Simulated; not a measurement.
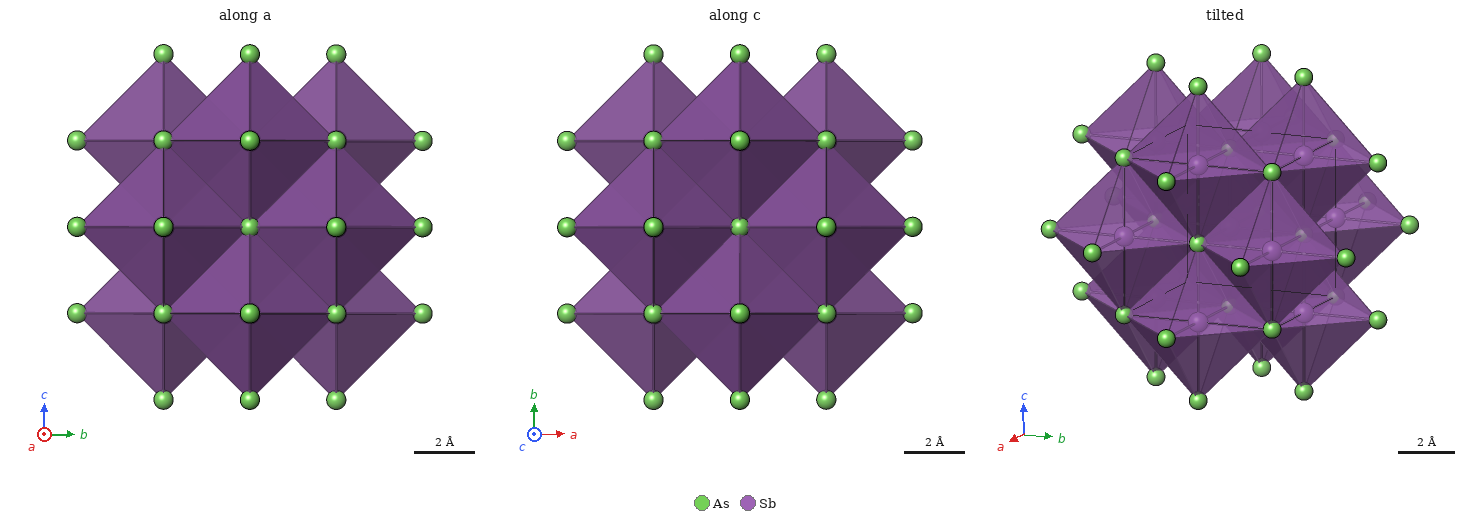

Drawn in the polyhedral manner and seen along the a axis, along the c axis and slightly off an axis. Thin lines show the drawn cell (a repeat of the simulation cell), with boundary atoms drawn in all their periodic places. Some neighbours outside the box are added. Cell: a = 5.851 Å, b = 5.851 Å, c = 5.851 Å, α = 90.07°, β = 89.93°, γ = 89.93°.

Characterise what is shown.

Chemical formula SbAs. Within 0.01 Å the space group is Fm-3m (No. 225), face-centred cubic: rock salt (NaCl type). Atoms per cell: 8 (4 Sb, 4 As). The polyhedra are SbAs6 octahedra; they share corners and edges. Each As atom has six Sb in an octahedral arrangement at about 2.9 Å around it. Sb is coordinated by six As in an octahedral arrangement at about 2.9 Å. The bonds build a three-dimensional framework.

The model was built from a structure based on an entry of the Crystallography Open Database. Earlier steps of the study may have refined or changed the cell and positions. It was the input of a calculation with the program.

Timing: the PBE single point behind this (2 atoms in its input) took 33 s on one thread (processor not recorded). The program was a development build.
